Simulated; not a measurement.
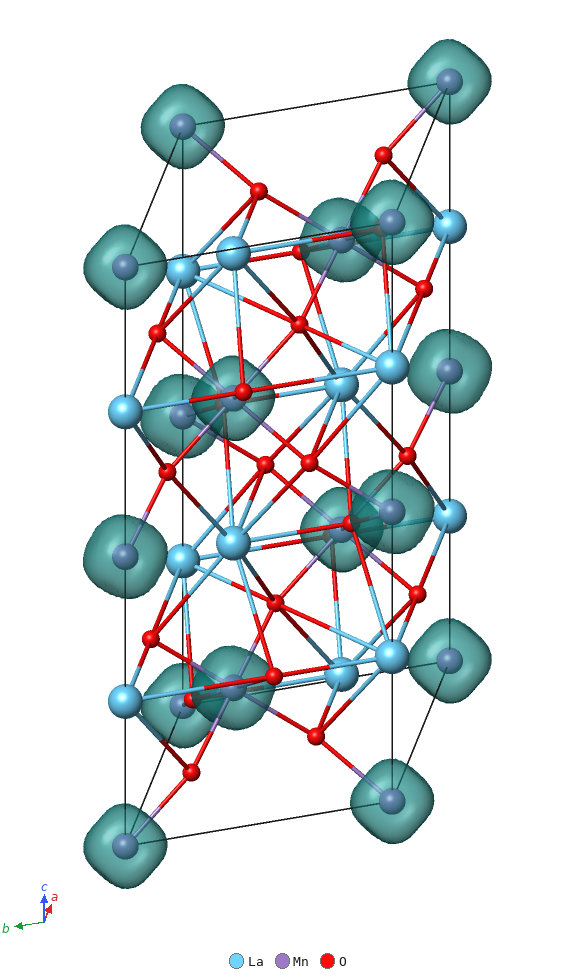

Figure 1: LaMnO3. Isosurface of the spin density at +0.3 e/Å³ (teal), seen at an oblique angle. Sticks mark near contacts.

Space group R-3c; spin-polarised.

The calculation used DFT PBEsol, scalar-relativistic, plane waves, PAW.

```
CELL_PARAMETERS angstrom
5.49775 0.00000 0.00000
-2.74887 4.76119 0.00000
0.00000 0.00000 13.18916
ATOMIC_POSITIONS crystal
La 0.00000 0.00000 0.25000
La 0.66667 0.33333 0.58333
La 0.33333 0.66667 0.91667
La 0.66667 0.33333 0.08333
La 0.33333 0.66667 0.41667
La 0.00000 0.00000 0.75000
Mn 0.00000 0.00000 0.00000
Mn 0.66667 0.33333 0.33333
Mn 0.33333 0.66667 0.66667
Mn 0.33333 0.66667 0.16667
Mn 0.00000 0.00000 0.50000
Mn 0.66667 0.33333 0.83333
O 0.44266 0.00000 0.25000
O 0.10933 0.33333 0.58333
O 0.77599 0.66667 0.91667
O 0.00000 0.44266 0.25000
O 0.66667 0.77599 0.58333
O 0.33333 0.10933 0.91667
O 0.55734 0.55734 0.25000
O 0.22401 0.89067 0.58333
O 0.89067 0.22401 0.91667
O 0.22401 0.33333 0.08333
O 0.89067 0.66667 0.41667
O 0.55734 0.00000 0.75000
O 0.66667 0.89067 0.08333
O 0.33333 0.22401 0.41667
O 0.00000 0.55734 0.75000
O 0.10933 0.77599 0.08333
O 0.77599 0.10933 0.41667
O 0.44266 0.44266 0.75000
```

**Which atoms carry the moments, and with what signs?**

The largest spin moments sit on Mn: +2.9 μB (×6) in one cell of 30 atoms, with smaller moments on other sites: O (up to +0.07 μB): parallel moments (a ferromagnetic arrangement) in this solution. The cell of the calculation (10 atoms) carries 7.3 μB of net spin moment.

Time and hardware: the PBEsol cell relaxation behind this (10 atoms in its input) needed 85 s on 8 threads of AMD EPYC 7R43 (Zen 3), with a peak memory of 1.3 GiB. Command: `dft run input.yaml --threads 8 --pin off --max-ram 14336MiB --backend cpu --events-out ev --progress --plain --runs-dir out`. The host was shared, and the program was a development build.
